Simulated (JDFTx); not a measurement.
# PbI2 (P-3m1) in JDFTx: single point with LDA

Aim: the single point of PbI2 with LDA.

Program: JDFTx 1.7.0 (patched build). These are calculated values, not measurements. Logs are shortened: lines on timing, memory, paths and dates and some standing lists are left out, and cuts for length are marked. The log counts tension as positive stress, the text compression.

**1. Starting point**

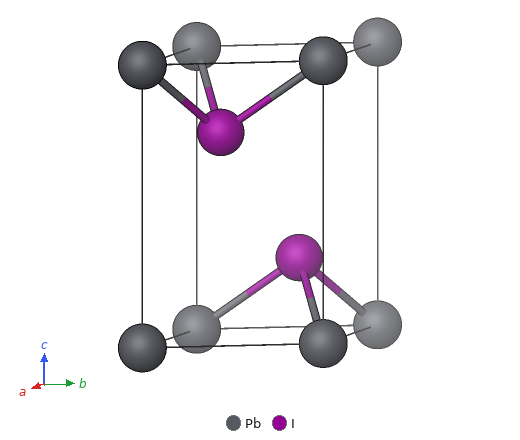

The structure, seen slightly off an axis (lead dark grey, iodine purple).

**2. Single point, LDA**

File PbI2.in:

```
lattice Hexagonal 8.6077024977 13.1846191715
coords-type Lattice
ion Pb     0.0000000000     0.0000000000     0.0000000000 1
ion I      0.6666666667     0.3333333333     0.7350000000 1
ion I      0.3333333333     0.6666666667     0.2650000000 1

ion-species pseudo/Pb.upf
ion-species pseudo/I.upf
elec-cutoff 35 280
elec-ex-corr lda-PW
kpoint-folding 7 7 4
elec-smearing Fermi 0.0018374661
elec-n-bands 21
electronic-SCF nIterations 100 energyDiffThreshold 1e-09
electronic-minimize nIterations 30 energyDiffThreshold 1e-7
converge-empty-states yes
forces-output-coords Cartesian

dump-name run.$VAR
dump End Ecomponents EigStats BandEigs Kpoints Forces Stress ElecDensity
```

Potentials or basis: PseudoDojo-SR-LDA-0.4.1-standard with smoothed tails.

Command:

```bash
> jdftx -c 1 -i PbI2.in -o PbI2.out
```

Standard output:

```text
*************** JDFTx 1.7.0 (patched build) ***************

Input parsed successfully to the following command list (including defaults):
[... the input with its defaults ...]

---------- Setting up symmetries ----------

Found 24 point-group symmetries of the bravais lattice
Found 12 space-group symmetries with basis
Applied RMS atom displacement 4.05771e-10 bohrs to make symmetries exact.

---------- Initializing the Grid ----------
R =
[       8.6077     -4.30385            0  ]
[            0      7.45449            0  ]
[            0            0      13.1846  ]
unit cell volume = 846.005
G =
[   0.729949   0.421436         -0  ]
[          0   0.842873          0  ]
[          0         -0   0.476554  ]
Minimum fftbox size, Smin = [  68  68  100  ]
Chosen fftbox size, S = [  70  70  100  ]

---------- Initializing tighter grid for wavefunction operations ----------
R =
[       8.6077     -4.30385            0  ]
[            0      7.45449            0  ]
[            0            0      13.1846  ]
unit cell volume = 846.005
G =
[   0.729949   0.421436         -0  ]
[          0   0.842873          0  ]
[          0         -0   0.476554  ]
Minimum fftbox size, Smin = [  48  48  72  ]
Chosen fftbox size, S = [  48  48  72  ]

---------- Exchange Correlation functional ----------
Initalized Slater LDA exchange.
Initalized Perdew-Wang LDA correlation.

---------- Setting up pseudopotentials ----------
Width of ionic core gaussian charges (only for fluid interactions / plotting) set to 0

Reading pseudopotential file 'pseudo/Pb.upf':
  'Pb' pseudopotential, 'SLA  PW   NOGX NOGC' functional
  Generated using ONCVPSP code by D. R. Hamann
  14 valence electrons, 3 orbitals, 6 projectors, 1001 radial grid points, with lMax = 2
    5D    l: 2   occupation: 10.0   eigenvalue: -0.782505
    6S    l: 0   occupation:  2.0   eigenvalue: -0.452800
    6P    l: 1   occupation:  2.0   eigenvalue: -0.136146
  Core radius for overlap checks: 2.30 bohrs.

Reading pseudopotential file 'pseudo/I.upf':
  'I' pseudopotential, 'SLA  PW   NOGX NOGC' functional
  Generated using ONCVPSP code by D. R. Hamann
  7 valence electrons, 2 orbitals, 6 projectors, 1001 radial grid points, with lMax = 2
    5S    l: 0   occupation:  2.0   eigenvalue: -0.648701
    5P    l: 1   occupation:  5.0   eigenvalue: -0.266021
  Core radius for overlap checks: 2.24 bohrs.

Initialized 2 species with 3 total atoms.

Folded 1 k-points by 7x7x4 to 196 k-points.

---------- Setting up k-points, bands, fillings ----------
Reduced to 28 k-points under symmetry.
Computing the number of bands and number of electrons
Calculating initial fillings.
nElectrons:  28.000000   nBands: 21   nStates: 28

----- Setting up reduced wavefunction bases (one per k-point) -----
average nbasis = 8368.913 , ideal nbasis = 8366.981

---------- Setting up ewald sum ----------
Optimum gaussian width for ewald sums = 3.141816 bohr.
Real space sum over 1089 unit cells with max indices [  5  5  4  ]
Reciprocal space sum over 2873 terms with max indices [  6  6  8  ]

---------- Allocating electronic variables ----------
Initializing wave functions:  linear combination of atomic orbitals
Note: number of bands (21) exceeds available atomic orbitals (17)
Pb pseudo-atom occupations:   s ( 2 )  p ( 2 )  d ( 10 )
I pseudo-atom occupations:   s ( 2 )  p ( 5 )
	FillingsUpdate:  mu: +0.178001480  nElectrons: 28.000000
LCAOMinimize: Iter:   0  F: -83.9247020333694849  |grad|_K:  2.876e-03  alpha:  1.000e+00
	FillingsUpdate:  mu: +0.179463780  nElectrons: 28.000000
LCAOMinimize: Iter:   1  F: -83.9465318737678814  |grad|_K:  7.123e-04  alpha:  3.179e-01  linmin: -3.224e-01  cgtest:  9.043e-01
LCAOMinimize: Encountered beta<0, resetting CG.
[... 7 lines of inner loops ...]
LCAOMinimize: Iter:   5  F: -83.9477579516541255  |grad|_K:  5.285e-08  alpha:  8.542e-01  linmin: -1.073e-03  cgtest:  5.527e-02
	FillingsUpdate:  mu: +0.180195809  nElectrons: 28.000000
LCAOMinimize: Iter:   6  F: -83.9477579516636183  |grad|_K:  2.495e-08  alpha:  6.234e-01  linmin:  4.744e-02  cgtest: -1.347e-01
LCAOMinimize: Converged (|Delta F|<1.000000e-06 for 2 iters).

-------- Electronic minimization -----------
Will mix electronic density at each iteration.
	FillingsUpdate:  mu: +0.180195809  nElectrons: 28.000000
	FillingsUpdate:  mu: +0.170500449  nElectrons: 28.000000
SCF: Cycle:  0   F: -83.971003373498334   dF: -2.325e-02   |Residual|: 5.679e-02   |deigs|: 1.110e-01
	FillingsUpdate:  mu: +0.170765019  nElectrons: 28.000000
SCF: Cycle:  1   F: -83.987276971891362   dF: -1.627e-02   |Residual|: 2.275e-02   |deigs|: 6.416e-03
	FillingsUpdate:  mu: +0.171490681  nElectrons: 28.000000
SCF: Cycle:  2   F: -83.990680927351747   dF: -3.404e-03   |Residual|: 5.372e-03   |deigs|: 2.207e-03
	FillingsUpdate:  mu: +0.171940344  nElectrons: 28.000000
SCF: Cycle:  3   F: -83.990714766388436   dF: -3.384e-05   |Residual|: 1.748e-03   |deigs|: 5.264e-04
	FillingsUpdate:  mu: +0.172180235  nElectrons: 28.000000
SCF: Cycle:  4   F: -83.990731871849590   dF: -1.711e-05   |Residual|: 9.078e-04   |deigs|: 3.356e-04
	FillingsUpdate:  mu: +0.172223563  nElectrons: 28.000000
SCF: Cycle:  5   F: -83.990731915041451   dF: -4.319e-08   |Residual|: 2.850e-04   |deigs|: 1.058e-04
	FillingsUpdate:  mu: +0.172253344  nElectrons: 28.000000
SCF: Cycle:  6   F: -83.990732371037808   dF: -4.560e-07   |Residual|: 1.029e-04   |deigs|: 4.656e-05
	FillingsUpdate:  mu: +0.172256982  nElectrons: 28.000000
SCF: Cycle:  7   F: -83.990732397355188   dF: -2.632e-08   |Residual|: 2.538e-05   |deigs|: 1.557e-05
	FillingsUpdate:  mu: +0.172255701  nElectrons: 28.000000
SCF: Cycle:  8   F: -83.990732400151117   dF: -2.796e-09   |Residual|: 9.064e-06   |deigs|: 8.783e-06
	FillingsUpdate:  mu: +0.172256289  nElectrons: 28.000000
SCF: Cycle:  9   F: -83.990732401234979   dF: -1.084e-09   |Residual|: 3.024e-06   |deigs|: 1.128e-05
	FillingsUpdate:  mu: +0.172256297  nElectrons: 28.000000
SCF: Cycle: 10   F: -83.990732401490618   dF: -2.556e-10   |Residual|: 8.683e-07   |deigs|: 5.687e-06
	FillingsUpdate:  mu: +0.172256336  nElectrons: 28.000000
SCF: Cycle: 11   F: -83.990732401604859   dF: -1.142e-10   |Residual|: 3.639e-07   |deigs|: 7.812e-06
SCF: Converged (|Delta E|<1.000000e-09 for 2 iters).

Setting wave functions to eigenvectors of Hamiltonian
Converging empty states (this may take a while):
EmptyStates: None of the convergence criteria satisfied.
|deigs|: 9.395e-05

# Stress tensor in Cartesian coordinates [Eh/a0^3]:
[  3.64294e-05            0            0  ]
[            0  3.64294e-05            0  ]
[            0            0  3.35484e-05  ]

# Ionic positions in lattice coordinates:
ion Pb   0.000000000000000   0.000000000000000   0.000000000000000 1
ion I   0.666666666666667   0.333333333333333   0.735000000000000 1
ion I   0.333333333333333   0.666666666666667   0.265000000000000 1

# Forces in Cartesian coordinates:
force Pb   0.000000000000000  -0.000000000000000   0.000000000000000 1
force I  -0.000000000000000  -0.000000000000000   0.001289491424645 1
force I  -0.000000000000000   0.000000000000000  -0.001289491424645 1

# Energy components:
   Eewald =      -56.0272801076319666
       EH =       25.3305091808508216
     Eloc =      -68.5295995757280707
      Enl =      -10.2325612498904945
      Exc =      -27.6557580556008631
 Exc_core =       12.3643534358430109
       KE =       40.7596039705549202
-------------------------------------
     Etot =      -83.9907324016026422
       TS =        0.0000000000022116
-------------------------------------
        F =      -83.9907324016048591

IonicMinimize: Iter:   0  F: -83.990732401604859  |grad|_K:  6.079e-04
IonicMinimize: None of the convergence criteria satisfied after 0 iterations.

#--- Lowdin population analysis ---
# oxidation-state Pb +0.282
# oxidation-state I -0.106 -0.106

Dumping 'run.eigStats' ...
	eMin: -0.455575 at state 13 ( [ +0.000000 +0.428571 +0.500000 ] spin 0 )
	HOMO: +0.133782 at state 2 ( [ +0.000000 +0.000000 +0.500000 ] spin 0 )
	mu  : +0.172256
	LUMO: +0.208791 at state 2 ( [ +0.000000 +0.000000 +0.500000 ] spin 0 )
	eMax: +0.486956 at state 11 ( [ +0.000000 +0.428571 +0.000000 ] spin 0 )
	HOMO-LUMO gap: +0.075009
	Optical gap  : +0.075009 at state 2 ( [ +0.000000 +0.000000 +0.500000 ] spin 0 )
WARNING: the last solve of the electrons (or of bands or displaced states from it) ended unconverged.
Done!
[note: mu as printed may lie anywhere between the filled and the empty levels]
```

Wall time 4 min (1 thread of Arm Neoverse V1, shared host); peak memory 0.35 GiB.

Results:

| Property | Result |
| --- | --- |
| Free energy | -2285.5043 eV |
| Pressure | -1.0 GPa |
| Largest force | 0.066 eV/Å |
| Band gap on the k mesh | 2.04 eV, direct |
| Loewdin charges | Pb +0.28; I -0.11 e |

Forces on the atoms (eV/Å):
```
Pb   0.000  0.000  0.000
I    0.000  0.000  0.066
I    0.000  0.000 -0.066
```

Stress tensor (GPa, compression positive):
```
-1.07  0.00  0.00
 0.00 -1.07  0.00
 0.00  0.00 -0.99
```

Caveat: the empty levels aren't tightly converged; spin-orbit coupling is left out, which moves the levels of the heavy elements; an odd mesh through Γ misses points on the zone boundary, where band edges often lie.
